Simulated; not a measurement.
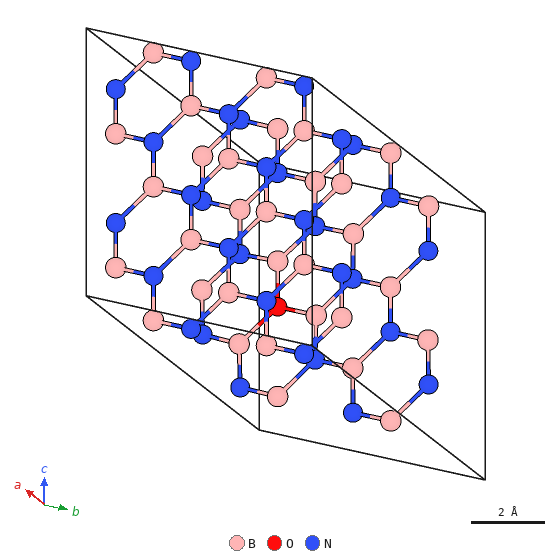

The figure gives a ball-and-stick picture of the atoms, viewed from a general direction. Atoms at the boundary of the supercell (the box) are drawn once for each face, edge or corner they touch. The host is BN, in a cell of 48 sites, and the cell carries a charge of -1.

> Describe the defect.

Oxygen on a nitrogen site (a substitutional impurity). It is bonded to three B in a trigonal planar arrangement at about 1.5 Å.

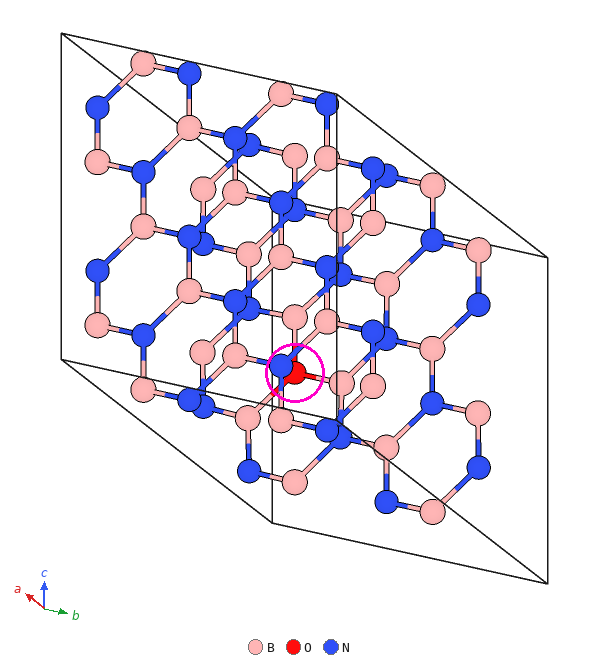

The same cell with a ring at the defect's site.

The atoms were relaxed in the host's cell with DFT PBE, scalar-relativistic, plane waves, PAW.

Timing: the PBE relaxation behind this (48 atoms in its input) needed 16 s of wall time on 4 threads of Intel Xeon 6975P-C (Granite Rapids), with a peak memory of 1.8 GiB. The machine was shared, and the program was a development build.
